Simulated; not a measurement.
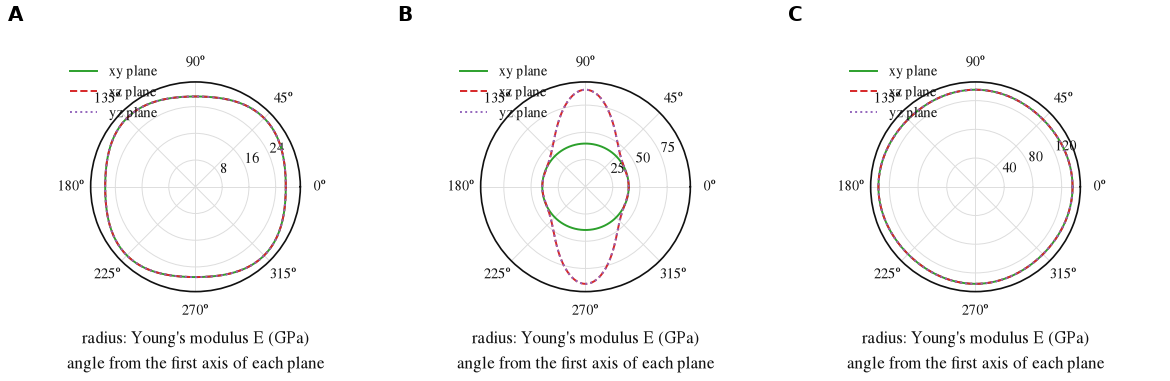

Each panel shows the Young's modulus as a function of direction in the xy, xz and yz planes for one of these solids: MgS, Fm-3m (No. 225), 17.4 Å³/atom; Na₂Te, Fm-3m (No. 225), 31.8 Å³/atom; SrTe, P-6m2 (No. 187), 36.6 Å³/atom.

Calculation: plane-wave density functional theory, PAW datasets, Gaussian smearing 0.05 eV: elastic constants from the stress of strained cells with relaxed atoms, Voigt order in the Cartesian frame of the cell vectors, engineering shear strains. Level: PBEsol, no spin polarisation.

> Match the panels to the solids.

A is Na₂Te (E along x, y, z: 27, 27, 27 GPa); B is SrTe (E along x, y, z: 39.7, 39.7, 89.1 GPa); C is MgS (E along x, y, z: 135, 135, 135 GPa).

Time and hardware: 3 timed runs behind this (PBEsol elastic-constant; inputs of 2 to 3 atoms) needed 6.4 to 84 s of wall time each, on 4 threads (processor not recorded). The program was a development build.
